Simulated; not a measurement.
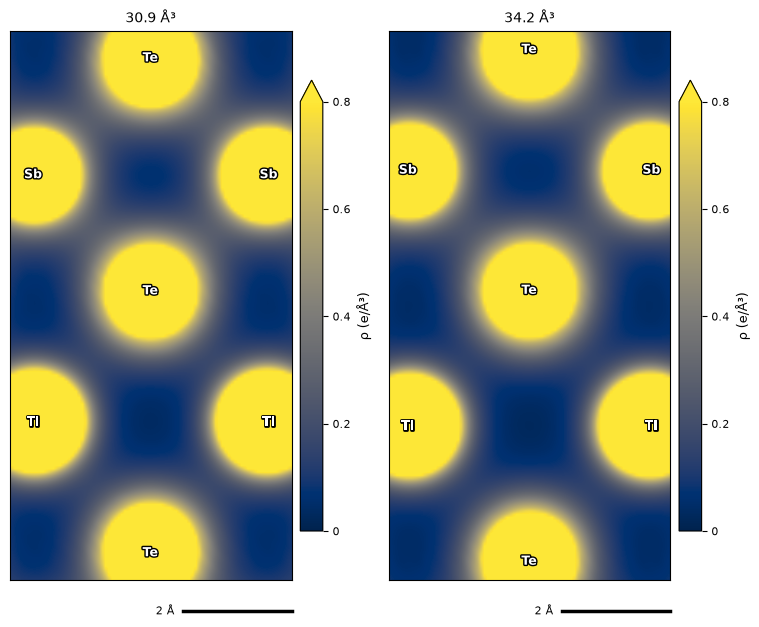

TlSbTe₂. The valence electron density of cells scaled evenly to different volumes (given per atom above each panel), on the (011) plane of each (indices in the axes of the cell below), at one length scale and on one colour scale.

The calculation used DFT, PBEsol, PAW with the program's default frozen-core files, scalar-relativistic.

The largest cell:

```
Tl Sb Te
1.0
     4.48323    0.00000    0.00000
    -2.24161    1.29420    7.86989
     2.24161   -3.88259    0.00000
Tl Sb Te
1 1 2
Direct
  0.00000 0.00000 0.00000
  0.50000 0.50000 0.50000
  0.24300 0.72900 0.24300
  0.75700 0.27100 0.75700
```

| volume (Å³/atom) | Sb–Te contact in the plane (Å) | ρ at its midpoint (e/Å³) | pressure (GPa) | 
| --- | --- | --- | --- |
| 30.95 | 3.049 | 0.282 | 1.7 | 
| 32.93 | 3.113 | ? | ? | 
| 34.25 | 3.154 | 0.243 | −2.5 | 

### Estimate the missing row, and compare with the calculation.

Over the known rows ln ρ falls by 1.42 per Å of Sb–Te distance (the line through the two), which gives 0.258 e/Å³ at 3.113 Å; the calculation gives 0.257 e/Å³. For the pressure, a straight line in volume between the neighbouring rows gives −0.8 GPa; the calculation gives −1.1.

Time and hardware: 3 timed runs behind this (inputs of 4 atoms) needed 24 to 65 s of wall time each, on one thread of AMD EPYC 7R43 (Zen 3). Launch command: `dft run input.yaml --threads 1 --pin off --max-ram 4096MiB --backend cpu --events-out ev --progress --plain --runs-dir out`. The hosts were shared, and the program was a development build.
